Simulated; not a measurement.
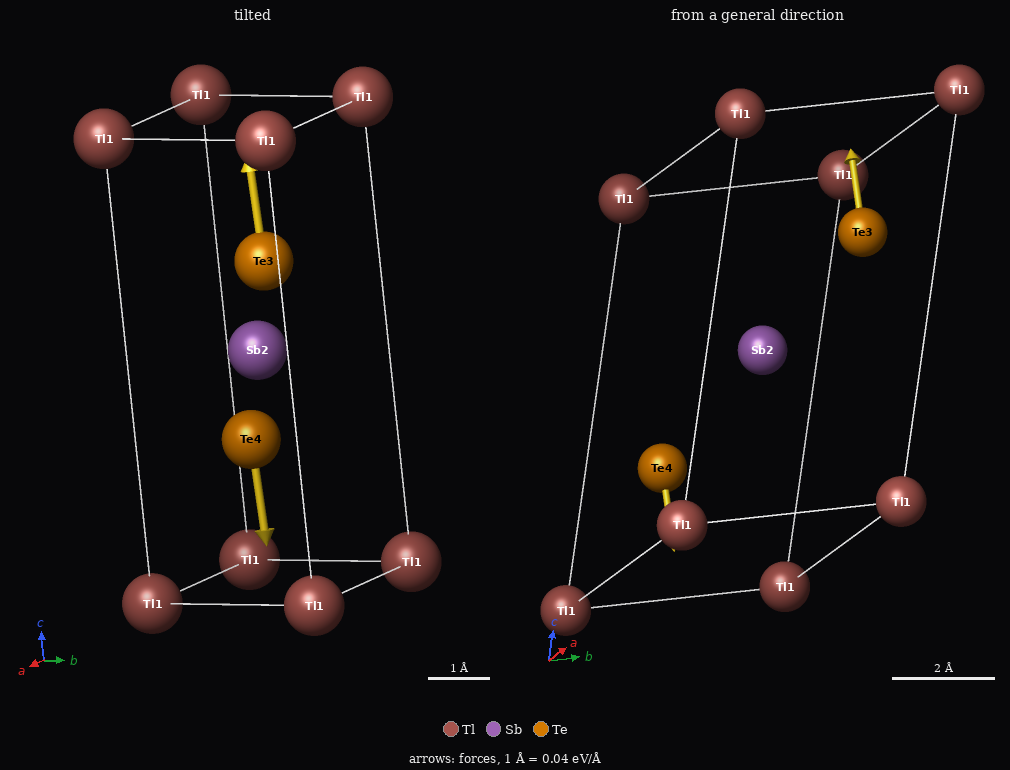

Drawn in the spheres-only manner and seen slightly off an axis and from a general direction. Atoms at the boundary of the cell (the run's own, in a reduced setting) (the box) are drawn once for each face, edge or corner they touch. The arrows are the computed forces on the atoms.

System: TlSbTe2. The numbers come from DFT, PBE, plane waves, PAW, using E_cut = 420 eV, k-points about 0.28 Å⁻¹ apart, Fermi-Dirac smearing of 0.02 eV, no spin polarisation.

**Is the structure at a minimum of the energy?**

No. The atoms still feel forces of up to about 0.054 eV/Å, above a usual threshold of 0.01 to 0.03 eV/Å.

**Name the atom under the greatest force.**

Te3 and Te4, about 0.054 eV/Å.

The initial geometry was a structure based on an entry of the Crystallography Open Database. The cell was then strained or its atoms displaced on purpose. A calculation with the program used it as input.

Time and hardware: the PBE single point behind this (4 atoms in its input) took 3.5 s on 4 threads of Arm Neoverse V1, with a peak memory of 0.53 GiB. The host was shared, so the time is rough. The program was a development build.
